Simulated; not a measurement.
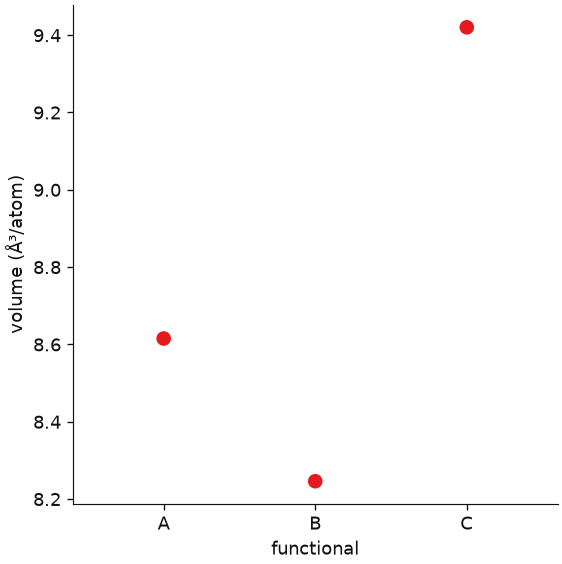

The picture above shows the volume by functional for LiBH₄, space group P6_3mc (No. 186). The labels are replaced by letters. In alphabetical order the cases are: LDA; PBE; PBE+D3(BJ).

Starting cell:
```xyz
12
Lattice="4.1338 0.0000 0.0000 -2.0669 3.5800 0.0000 0.0000 0.0000 7.0464" Properties=species:S:1:pos:R:3 pbc="T T T"
Li    0.0000    2.3866    0.8082
Li    2.0669    1.1933    4.3314
B     0.0000    2.3866    3.8729
B     2.0669    1.1933    0.3497
H     0.0000    2.3866    2.6598
H     2.0669    1.1933    6.1830
H     0.0000    1.2380    4.2848
H     3.0616    0.6190    0.7615
H     0.9948    2.9610    4.2848
H     2.0669    2.3420    0.7615
H    -0.9948    2.9610    4.2848
H     1.0721    0.6190    0.7615
```

Computed with an electronic-structure code: volume and cell lengths of one structure relaxed by several density functionals; plane waves with PAW datasets, Γ-centred k mesh. All runs: no spin polarisation.

occupations Gaussian; smearing width 0.02 eV.

The space group named is that of the starting cell.

> Which letter stands for which functional?

A: PBE+D3(BJ) (8.62 Å³/atom); B: LDA (8.25 Å³/atom); C: PBE (9.42 Å³/atom).

Wall times with 12 atoms in the input, where recorded: PBE+D3(BJ) cell relaxation, 4.2 s; LDA cell relaxation, 7.7 s; PBE cell relaxation, 10 s. They ran on 4 threads of Arm Neoverse V2. This isn't a like-for-like benchmark. The hosts were shared with other jobs. The program was a development build.
